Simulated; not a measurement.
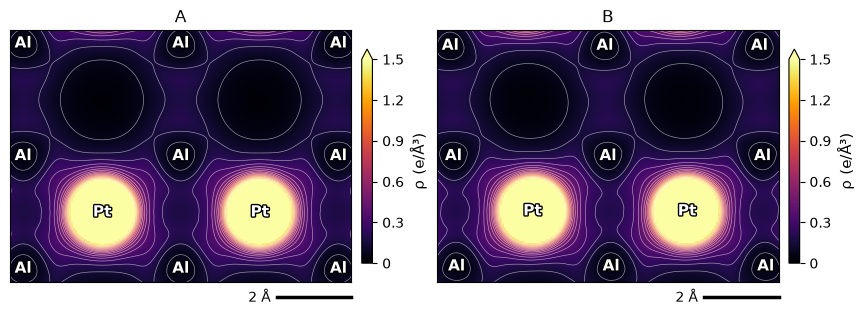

Al2Pt. The valence charge density (pseudo) of two cells that differ in size and shape, on the (101̄) plane of each (indices in the axes of the calculation cell), at one length scale and on one colour scale; one has 17.2 and the other 17.9 Å³ an atom.

The calculation used DFT, LDA, PAW with the program's default frozen-core files, scalar-relativistic.

The density is the valence pseudo-density of a PAW calculation; it isn't the true density close to the nuclei.

Which panel shows the smaller cell, and what does the compression change?

Answer. Panel B is the smaller cell, by 4 % in volume. From the larger cell to the smaller, the shortest Al–Pt contact goes from 2.59 to 2.51 Å, and the density at its midpoint from 0.41 to 0.47 e/Å³; the pressure goes from −9 to −3.8 GPa.

Two timed runs behind this (inputs of 3 atoms) took 12 s of wall time each, on one thread of Arm Neoverse V1. The hosts were shared, and the program was a development build.
